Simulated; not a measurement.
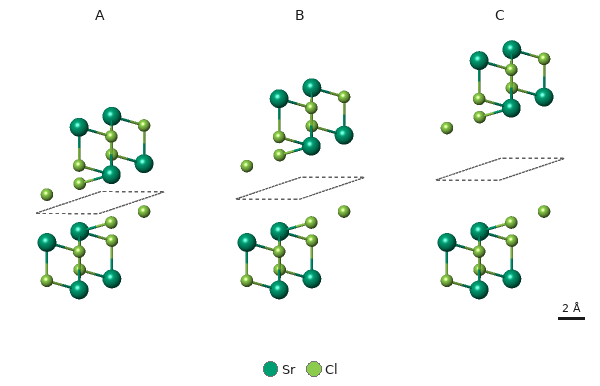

Frames of a one-coordinate scan of crystalline SrCl₂ (Fm-3m). The picture is a ball-and-stick view of the layers on both sides of the dashed plane, seen from the side, nearly along that plane.

Computed with DFT LDA, scalar-relativistic, plane waves, PAW. Settings: plane-wave cutoff 420 eV; k-point mesh 5 × 5 × 2; occupations gaussian; smearing width 0.05 eV; no spin polarisation. Energies (free energies at the smearing named) are counted from the cell as listed in its source, which wasn't relaxed.

> What is being scanned?

The crystal is pulled apart rigidly along the normal of the (1 1 1) plane of the conventional cell, at a cut between a plane of Cl below and one of Cl above, 2.01 Å apart. In the frames the opening is 0.75 Å (A), 3.00 Å (B), 6.00 Å (C). One cut stands in each cell, which starts 12.1 Å high; nothing is relaxed, and the dashed outline marks the cut. Their energies are 0.337 J/m², 0.627 J/m², 0.637 J/m².

Time and hardware: 12 of the runs behind this (LDA single point; inputs of 9 atoms) took 8 to 13 s of wall time each (median 9.3 s), on 2 threads (processor not recorded). The program was a development build.
